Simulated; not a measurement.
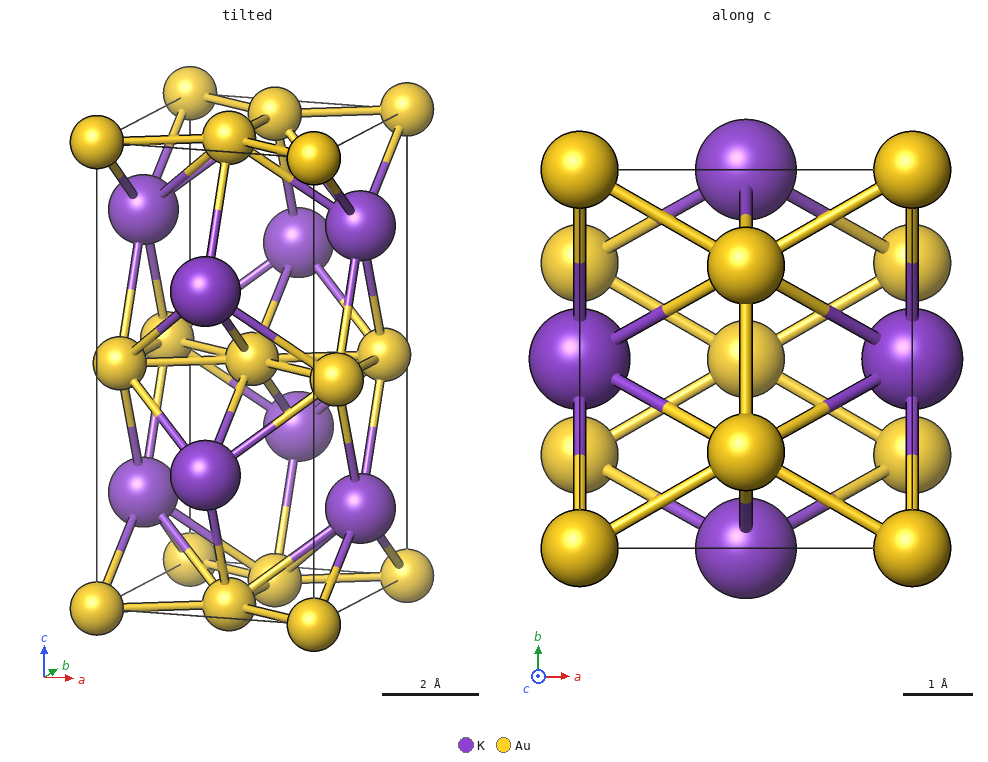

Ball-and-stick drawing of the structure, looking slightly off an axis and along the c axis. The conventional unit cell is drawn as a box. Cell: a = 4.875 Å, b = 5.545 Å, c = 10.004 Å, α = 90.00°, β = 90.00°, γ = 90.00°.

Describe this structure.

- It has the composition K₂Au₃.
- Its lattice is body-centred orthorhombic, its space group Immm (No. 71).
- Cell content 4 K, 6 Au; Z = 2.
- K bonds to eight Au at about 3.3 to 3.4 Å. Au takes two kinds of site: 2a with four K and four Au in a distorted cubic arrangement (about 3.4 Å to K, 2.8 Å to Au); 4h with six K and four Au (about 3.3 to 3.4 Å to K, 2.7 to 2.8 Å to Au).
- The bonds build a three-dimensional framework.

Starting structure: a structure as deposited in the Crystallography Open Database. Earlier steps of the study may have refined or changed the cell and positions. It went into a calculation with the program.

Run time: the run behind this (5 atoms in its input) took 7.6 min of wall time on 2 threads (processor not recorded). The program was a development build.
